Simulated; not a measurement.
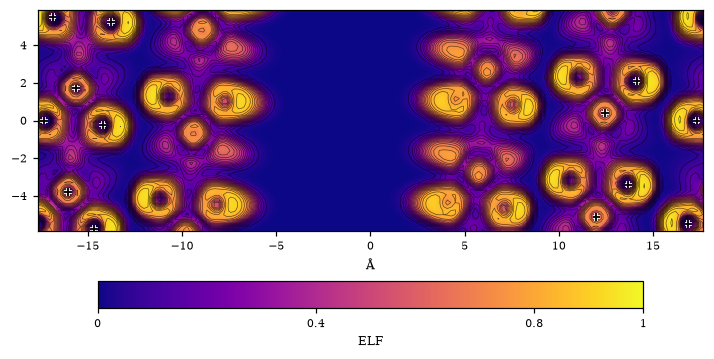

The ELF on a plane through atoms (crosses mark nuclei in the plane).

Computed with DFT r2SCAN, scalar-relativistic, plane waves, PAW.

Candidates:
A. WSe₂, a = 3.32 Å, b = 16.66 Å, c = 3.32 Å, α = 90.00°, β = 120.00°, γ = 90.00°. Space group Pm; a structure from a database of computed crystals, not necessarily the ambient phase; changed on purpose from its base cell (all Se atoms moved -0.100 Å, as atom 2 along Cartesian [1 1 0]); not relaxed (largest force 1.8 eV/Å).
B. Sn, a = 5.86 Å, b = 5.86 Å, c = 3.21 Å, α = 90.00°, β = 90.00°, γ = 90.00°. Space group I4₁/amd; a cell that goes back to a database of computed crystals (as listed there, or changed since), not necessarily the ambient phase.
C. MoS₂, a = 3.18 Å, b = 3.18 Å, c = 34.48 Å, α = 90.00°, β = 90.00°, γ = 120.00°. Space group P-3m1; a cell that goes back to a database of computed crystals (as listed there, or changed since), not necessarily the ambient phase; computed without spin polarisation.

**Which system is this?**

Candidate C: MoS₂ on the (111) plane of the conventional cell, which holds Mo and S. Mo–S (2.41 Å): the ELF peaks at about 0.85 in the valence shell of S, 0.8 Å from its nucleus, and is about 0.45 at the midpoint.

Wall times: r2SCAN single point (2 runs, 3 to 12 atoms), 16 to 63 s each on 1 to 2 threads of Intel Xeon 6975P-C (Granite Rapids); r2SCAN cell relaxation (2 atoms), 2.6 min on one thread of Arm Neoverse V1. Each time covers all that its run computed. The hosts were shared, and the program was a development build.
